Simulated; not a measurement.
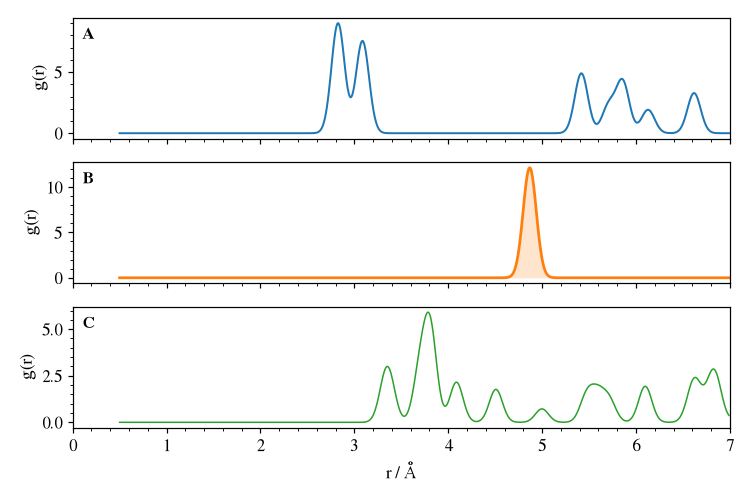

Calculated partial radial distribution functions of PaBr4, each distance broadened by a Gaussian of σ = 0.07 Å. It is based on coordinates from a relaxation with DFT, PAW plane waves, r2scan.

```cif
data_structure
_symmetry_space_group_name_H-M 'P 1'
_symmetry_Int_Tables_number 1
_cell_length_a 8.8666
_cell_length_b 8.8666
_cell_length_c 8.0761
_cell_angle_alpha 90.000
_cell_angle_beta 90.000
_cell_angle_gamma 90.000
_cell_volume 634.92
loop_
_atom_site_label
_atom_site_type_symbol
_atom_site_fract_x
_atom_site_fract_y
_atom_site_fract_z
_atom_site_occupancy
Br1 Br 0.50000 0.81232 0.42695 1
Br2 Br 0.18768 0.00000 0.67695 1
Br3 Br 0.50000 0.18768 0.42695 1
Br4 Br 0.81232 0.00000 0.67695 1
Br5 Br 0.00000 0.18768 0.32305 1
Br6 Br 0.68768 0.00000 0.07305 1
Br7 Br 0.00000 0.81232 0.32305 1
Br8 Br 0.31232 0.00000 0.07305 1
Pa1 Pa 0.50000 0.50000 0.50000 1
Pa2 Pa 0.00000 0.50000 0.25000 1
Br9 Br 0.00000 0.31232 0.92695 1
Br10 Br 0.68768 0.50000 0.17695 1
Br11 Br 0.00000 0.68768 0.92695 1
Br12 Br 0.31232 0.50000 0.17695 1
Br13 Br 0.50000 0.68768 0.82305 1
Br14 Br 0.18768 0.50000 0.57305 1
Br15 Br 0.50000 0.31232 0.82305 1
Br16 Br 0.81232 0.50000 0.57305 1
Pa3 Pa 0.00000 0.00000 0.00000 1
Pa4 Pa 0.50000 0.00000 0.75000 1
```

Which pair of elements belongs to which panel?

panel A is Br–Pa (first distance 2.83 Å); panel B is Pa–Pa (first distance 4.87 Å); panel C is Br–Br (first distance 3.33 Å).

Tabulate the first and second shells, merging distances less than 0.12 Å apart and averaging over sites.

```json
{"pair": "Br–Pa", "first shell (Å)": "2.83", "neighbours in it": "1 Pa per Br", "second shell (Å)": "3.09", "neighbours in the second": "1"}
{"pair": "Pa–Pa", "first shell (Å)": "4.87", "neighbours in it": "4 Pa per Pa", "second shell (Å)": "beyond the range", "neighbours in the second": "–"}
{"pair": "Br–Br", "first shell (Å)": "3.33–3.38", "neighbours in it": "2 Br per Br", "second shell (Å)": "3.70–3.81", "neighbours in the second": "6"}
```

The run behind this (10 atoms in its input) needed 12 min on 2 threads (processor not recorded). Launch command: `dft run input.yaml --threads 2 --pin off --max-ram 2560MiB --backend cpu --events-out ev --progress --plain --runs-dir out`. The program was a development build.
